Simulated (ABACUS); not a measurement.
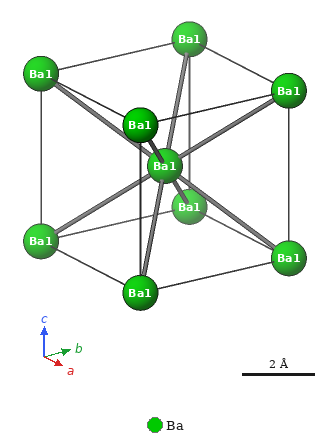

Fig. 1: The structure as given in the input (ball-and-stick view of the cell 2 times as large as that of the calculation, set on its symmetry axes, seen at an oblique angle; atoms are numbered from 1 in the order of the input).

## Electronic-structure run, with input and output: Ba

- system: Ba (Im-3m, 1 atom in the cell)
- method: Kohn-Sham DFT of a periodic cell, AM05, PseudoDojo NC SR 0.5 PBE stringent, no spin polarisation (ABACUS 3.10.1)

The structure derives from an entry of the Crystallography Open Database. It belongs to a series of runs on one base structure; here: bands on the converged density.

### Output
```
ABACUS v3.10.1

               Atomic-orbital Based Ab-initio Computation at UStc

 ------------------------------------------------------------------------------------

 READING GENERAL INFORMATION
                           global_out_dir = OUT.Ba/
                           global_in_card = INPUT
                               pseudo_dir = ./
                              orbital_dir =
                                    DSIZE = 4
                                    GSIZE = 1

 READING UNITCELL INFORMATION
                                    ntype = 1
                  lattice constant (Bohr) = 1.88973
              lattice constant (Angstrom) = 1

 READING ATOM TYPE 1
                               atom label = Ba
                      L=0, number of zeta = 1
                      L=1, number of zeta = 1
                      L=2, number of zeta = 1
             number of atom for this type = 1

                        TOTAL ATOM NUMBER = 1
DIRECT COORDINATES
    atom                   x                   y                   z     mag                  vx                  vy                  vz
taud_Ba1            0.0000000000        0.0000000000        0.0000000000  0.0000        0.0000000000        0.0000000000        0.0000000000

                          Volume (Bohr^3) = 425.069
                             Volume (A^3) = 62.9887

 Lattice vectors: (Cartesian coordinate: in unit of a_0)
             +4.34139                  +0                  +0
             -1.44713             +4.0931                  +0
             -1.44713            -2.04655            +3.54473
 Reciprocal vectors: (Cartesian coordinate: in unit of 2 pi/a_0)
            +0.230341          +0.0814379           +0.141055
                   -0           +0.244314           +0.141055
                   +0                  -0           +0.282109
 The esolver type has been set to : ksdft_pw

                PAO radial cut off (Bohr) = 10

 Read in pseudopotential file is Ba.upf
                     pseudopotential type = NC
          exchange-correlation functional = PBE
                 nonlocal core correction = 1
                        valence electrons = 10
                                     lmax = 3
                           number of zeta = 3
                     number of projectors = 8
                           L of projector = 0
                           L of projector = 0
                           L of projector = 1
                           L of projector = 1
                           L of projector = 2
                           L of projector = 2
                           L of projector = 3
                           L of projector = 3
 XC functional updated to : GGA_X_AM05+GGA_C_AM05
          exchange-correlation functional = GGA_X_AM05+GGA_C_AM05
     initial pseudo atomic orbital number = 5

 SETUP THE ELECTRONS NUMBER
            electron number of element Ba = 10
      total electron number of element Ba = 10
            AUTOSET number of electrons:  = 10
                           occupied bands = 5
                                   NBANDS = 15
                                   NLOCAL = 9

%%%%%%%%%%%%%%%%%%%%%%%%%%%%%%%%%%%%%%%%%%%%%%%%%%%%%%%%%%%%%%%%%%%%%%%%%%%%%%%%%%%%%%%%%%%%%%%%%%%%%%%%%%
 Warning: the number of valence electrons in pseudopotential > 2 for Ba: [Xe] 6s2
 Pseudopotentials with additional electrons can yield (more) accurate outcomes, but may be less efficient.
 If you're confident that your chosen pseudopotential is appropriate, you can safely ignore this warning.
%%%%%%%%%%%%%%%%%%%%%%%%%%%%%%%%%%%%%%%%%%%%%%%%%%%%%%%%%%%%%%%%%%%%%%%%%%%%%%%%%%%%%%%%%%%%%%%%%%%%%%%%%%

 SETUP THE PLANE WAVE BASIS
 energy cutoff for charge/potential (unit:Ry) = 228
            fft grid for charge/potential = [ 40, 40, 40 ]
                        fft grid division = [ 1, 1, 1 ]
        big fft grid for charge/potential = [ 40, 40, 40 ]
                                     nbxx = 64000
                                     nrxx = 64000

 SETUP PLANE WAVES FOR CHARGE/POTENTIAL
                    number of plane waves = 24835
                         number of sticks = 1151

 PARALLEL PW FOR CHARGE/POTENTIAL
     PROC   COLUMNS(POT)             PW
        1           1151          24835
 --------------- sum -------------------
        1           1151          24835
                            number of |g| = 239
                                  max |g| = 20.6127
                                  min |g| = 0

----------- Double Check Mixing Parameters Begin ------------
mixing_type: broyden
mixing_beta: 0.7
mixing_gg0: 1
mixing_gg0_min: 0.1
mixing_ndim: 8
----------- Double Check Mixing Parameters End ------------

 SETUP K-POINTS
                                    nspin = 1
                                   nkstot = 62
K-POINTS DIRECT COORDINATES
 KPOINTS    DIRECT_X    DIRECT_Y    DIRECT_Z  WEIGHT
       1  0.00000000  0.00000000  0.00000000  1.0000
       2  0.05000000 -0.05000000  0.05000000  1.0000
       3  0.10000000 -0.10000000  0.10000000  1.0000
       4  0.15000000 -0.15000000  0.15000000  1.0000
       5  0.20000000 -0.20000000  0.20000000  1.0000
       6  0.25000000 -0.25000000  0.25000000  1.0000
       7  0.30000000 -0.30000000  0.30000000  1.0000
       8  0.35000000 -0.35000000  0.35000000  1.0000
       9  0.40000000 -0.40000000  0.40000000  1.0000
      10  0.45000000 -0.45000000  0.45000000  1.0000
      11  0.50000000 -0.50000000  0.50000000  1.0000
      12  0.45000000 -0.45000000  0.50000000  1.0000
      13  0.40000000 -0.40000000  0.50000000  1.0000
      14  0.35000000 -0.35000000  0.50000000  1.0000
      15  0.30000000 -0.30000000  0.50000000  1.0000
      16  0.25000000 -0.25000000  0.50000000  1.0000
      17  0.20000000 -0.20000000  0.50000000  1.0000
      18  0.15000000 -0.15000000  0.50000000  1.0000
      19  0.10000000 -0.10000000  0.50000000  1.0000
      20  0.05000000 -0.05000000  0.50000000  1.0000
      21  0.00000000  0.00000000  0.50000000  1.0000
      22  0.00000000  0.00000000  0.45000000  1.0000
      23  0.00000000  0.00000000  0.40000000  1.0000
      24  0.00000000  0.00000000  0.35000000  1.0000
      25  0.00000000  0.00000000  0.30000000  1.0000
      26  0.00000000  0.00000000  0.25000000  1.0000
      27  0.00000000  0.00000000  0.20000000  1.0000
      28  0.00000000  0.00000000  0.15000000  1.0000
      29  0.00000000  0.00000000  0.10000000  1.0000
      30  0.00000000  0.00000000  0.05000000  1.0000
[... 32 further k points ...]

           k-point number in this process = 16
       minimum distributed K point number = 15

[... K-POINTS CARTESIAN COORDINATES: 16 rows ...]

[... K-POINTS DIRECT COORDINATES: 16 rows ...]

 SETUP PLANE WAVES FOR WAVE FUNCTIONS
     energy cutoff for wavefunc (unit:Ry) = 57
              fft grid for wave functions = [ 40, 40, 40 ]
                    number of plane waves = 3997
                         number of sticks = 341

 PARALLEL PW FOR WAVE FUNCTIONS
     PROC   COLUMNS(POT)             PW
        1            341           3997
 --------------- sum -------------------
        1            341           3997

 SETUP NONLOCAL PSEUDOPOTENTIALS IN PLANE WAVE BASIS
 Ba non-local projectors:
 projector 1 L=0
 projector 2 L=0
 projector 3 L=1
 projector 4 L=1
 projector 5 L=2
 projector 6 L=2
 projector 7 L=3
 projector 8 L=3
      TOTAL NUMBER OF NONLOCAL PROJECTORS = 32

 Init Non-Local PseudoPotential table :
 Init Non-Local-Pseudopotential done.

                                     npwx = 3132

 Make real space PAO into reciprocal space.
       max mesh points in Pseudopotential = 1001
     dq(describe PAO in reciprocal space) = 0.01
                                    max q = 910

 number of pseudo atomic orbitals for Ba is 3
WARNING: norm of atomic wavefunction # 3 of atomic type Ba is 0.995853, renormalized

 -------------------------------------------
 NONSELF-CONSISTENT
 -------------------------------------------
                                 init_chg = file
 try to read charge from file
 Read in the charge density: OUT.Ba//Ba-CHARGE-DENSITY.restart

 PW ALGORITHM --------------- ION=   1  ELEC=   1--------------------------------
 k(1/62) Iter steps (avg)=29 threshold=1e-07
 k(2/62) Iter steps (avg)=26 threshold=1e-07
 k(3/62) Iter steps (avg)=27 threshold=1e-07
 k(4/62) Iter steps (avg)=25 threshold=1e-07
 k(5/62) Iter steps (avg)=28 threshold=1e-07
 k(6/62) Iter steps (avg)=31 threshold=1e-07
 k(7/62) Iter steps (avg)=56 threshold=1e-07
 k(8/62) Iter steps (avg)=46 threshold=1e-07
 k(9/62) Iter steps (avg)=35 threshold=1e-07
 k(10/62) Iter steps (avg)=45 threshold=1e-07
 k(11/62) Iter steps (avg)=26 threshold=1e-07
 k(12/62) Iter steps (avg)=38 threshold=1e-07
 k(13/62) Iter steps (avg)=133 threshold=1e-07
 k(14/62) Iter steps (avg)=56 threshold=1e-07
 k(15/62) Iter steps (avg)=49 threshold=1e-07
 k(16/62) Iter steps (avg)=47 threshold=1e-07
[... levels at 16 k points of this process ...]

 Density error is 0.00000000000
                          Error Threshold = 1.00000000000e-07
----------------------------------------------------------
     Energy           Rydberg                 eV
----------------------------------------------------------
 E_KohnSham     -55.8589001609       -759.9993262015
 E_KS(sigma->0) -55.8586254358       -759.9955883752
 E_Harris       -55.8589001609       -759.9993262015
 E_band         -6.2217940648        -84.6518510633
 E_one_elec     -13.1030546114       -178.2762039202
 E_Hartree      8.5397983707         116.1899176133
 E_xc           -12.8789881921       -175.2276238879
 E_Ewald        -38.4161062780       -522.6779403542
 E_entropy(-TS) -0.0005494501        -0.0074756525
 E_descf        0.0000000000         0.0000000000
 E_exx          0.0000000000         0.0000000000
 E_Fermi        0.4317389845         5.8741102373
----------------------------------------------------------

 charge density convergence is achieved
 final etot is -759.99932620 eV
 EFERMI = 5.8741102373 eV

 STATE ENERGY(eV) AND OCCUPATIONS    NSPIN == 1
 1/16 kpoint (Cartesian) = 0.0000 0.0000 0.0000 (3055 pws)
       1       -22.9422      0.0322581
       2       -7.91331      0.0322581
       3       -7.91331      0.0322581
       4       -7.91331      0.0322581
       5        3.09623      0.0322581
       6        7.69170    5.26326e-18
       7        7.69170    5.26326e-18
       8        7.69170    5.26326e-18
       9        9.11862    2.12426e-30
      10        9.11862    2.12426e-30
      11        10.9861    1.27676e-46
      12        10.9861    1.27676e-46
      13        10.9861    1.27673e-46
      14        12.8056    2.00680e-62
      15        12.8056    2.00679e-62

 2/16 kpoint (Cartesian) = 0.011517 -0.0081438 0.014105 (3067 pws)
       1       -22.9401      0.0322581
       2       -7.93029      0.0322581
       3       -7.92085      0.0322581
       4       -7.92085      0.0322581
       5        3.19056      0.0322581
       6        7.65436    1.11057e-17
       7        7.65436    1.11057e-17
       8        7.73488    2.21904e-18
       9        8.85292    4.31541e-28
      10        9.18431    5.70950e-31
      11        11.1069    1.13972e-47
      12        11.1069    1.13972e-47
      13        11.2137    1.34799e-48
      14        12.7310    8.91529e-62
      15        12.8097    1.84856e-62

 3/16 kpoint (Cartesian) = 0.023034 -0.016288 0.028211 (3055 pws)
       1       -22.9340      0.0322581
       2       -7.97660      0.0322581
       3       -7.94286      0.0322581
       4       -7.94286      0.0322581
       5        3.46319      0.0322581
       6        7.57600    5.32404e-17
       7        7.57600    5.32404e-17
       8        7.86352    1.69369e-19
       9        8.29460    3.05169e-23
      10        9.36964    1.40240e-32
      11        11.4211    2.12942e-50
      12        11.4211    2.12942e-50
      13        11.6533    2.04898e-52
      14        12.4814    1.31478e-59
      15        12.8225    1.43240e-62

 4/16 kpoint (Cartesian) = 0.034551 -0.024431 0.042316 (3071 pws)
       1       -22.9247      0.0322581
       2       -8.04032      0.0322581
       3       -7.97749      0.0322581
       4       -7.97749      0.0322581
       5        3.88399      0.0322581
       6        7.52239    1.55543e-16
       7        7.52239    1.55543e-16
       8        7.67856    6.84558e-18
       9        8.07475    2.47794e-21
      10        9.61890    9.58968e-35
      11        11.8202    7.26761e-54
      12        11.8202    7.26759e-54
      13        12.0234    1.24880e-55
      14        12.0671    5.20684e-56
      15        12.8377    1.05610e-62

 5/16 kpoint (Cartesian) = 0.046068 -0.032575 0.056422 (3099 pws)
       1       -22.9133      0.0322581
       2       -8.10692      0.0322581
       3       -8.02168      0.0322581
       4       -8.02168      0.0322581
       5        4.40351      0.0322581
       6        7.09091    8.70248e-13
       7        7.54680    9.54557e-17
       8        7.54680    9.54557e-17
       9        8.36338    7.71074e-24
      10        9.73450    9.50051e-36
      11        11.5963    6.39729e-52
      12        12.2012    3.56623e-57
      13        12.2012    3.56622e-57
      14        12.3853    8.97714e-59
      15        12.8483    8.54475e-63

 6/16 kpoint (Cartesian) = 0.057585 -0.040719 0.070527 (3087 pws)
       1       -22.9013      0.0322581
       2       -8.16399      0.0322581
       3       -8.07135      0.0322581
       4       -8.07135      0.0322581
       5        4.94586      0.0322581
       6        6.56686    3.10096e-08
       7        7.68036    6.60270e-18
       8        7.68036    6.60270e-18
       9        8.72120    6.01378e-27
      10        9.43198    4.03026e-33
      11        11.6752    1.32128e-52
      12        12.5030    8.52107e-60
      13        12.5031    8.51870e-60
      14        12.6094    1.01613e-60
      15        12.8402    1.00469e-62

[... levels at 10 further k points ...]

 --------------------------------------------
 !FINAL_ETOT_IS -759.9993262015049 eV
 --------------------------------------------

 Output bands in file: OUT.Ba/BANDS_1.dat
```

This output came from the following input.

### Input file
```
INPUT_PARAMETERS
suffix              Ba
calculation         nscf
basis_type          pw
pseudo_dir          ./
symmetry            -1
dft_functional      GGA_X_AM05+GGA_C_AM05
ecutwfc             57.0
pseudo_rcut         10
nspin               1
nbands              15
ks_solver           dav
smearing_method     fd
smearing_sigma      0.00367493
scf_thr             1e-08
scf_nmax            100
mixing_type         broyden
mixing_beta         0.7
init_chg            file
pw_diag_thr         1e-07
out_band            1
kpar                4
```

### File STRU
```
ATOMIC_SPECIES
Ba 137.3270 Ba.upf

LATTICE_CONSTANT
1.8897261246

LATTICE_VECTORS
4.3413853500 0.0000000000 0.0000000000
-1.4471284497 4.0930973611 0.0000000000
-1.4471284497 -2.0465486799 3.5447262953

ATOMIC_POSITIONS
Direct

Ba
0.0
1
0.0000000000 0.0000000000 0.0000000000 1 1 1
```

### File KPT
```
K_POINTS
8
Line
0.00000000 0.00000000 0.00000000 10 // G
0.50000000 -0.50000000 0.50000000 10 // H
0.00000000 0.00000000 0.50000000 10 // N
0.00000000 0.00000000 0.00000000 10 // G
0.25000000 0.25000000 0.25000000 10 // P
0.50000000 -0.50000000 0.50000000 1 // H
0.25000000 0.25000000 0.25000000 10 // P
0.00000000 0.00000000 0.50000000 1 // N
```

Launched with:
```bash
OMP_NUM_THREADS=1 mpirun -np 4 abacus > log
```

### Results in brief

- outcome: converged
- space group (tolerance 0.01 Å): Im-3m (229)
- electrons treated: 10
- Fermi energy of the self-consistent step: 5.872 eV
- hardware: 4 threads of Intel Xeon (Granite Rapids), 16 GiB of memory available, shared host
- wall time: 6.7 s (CPU time 27 s)
- peak memory: 0.36 GiB
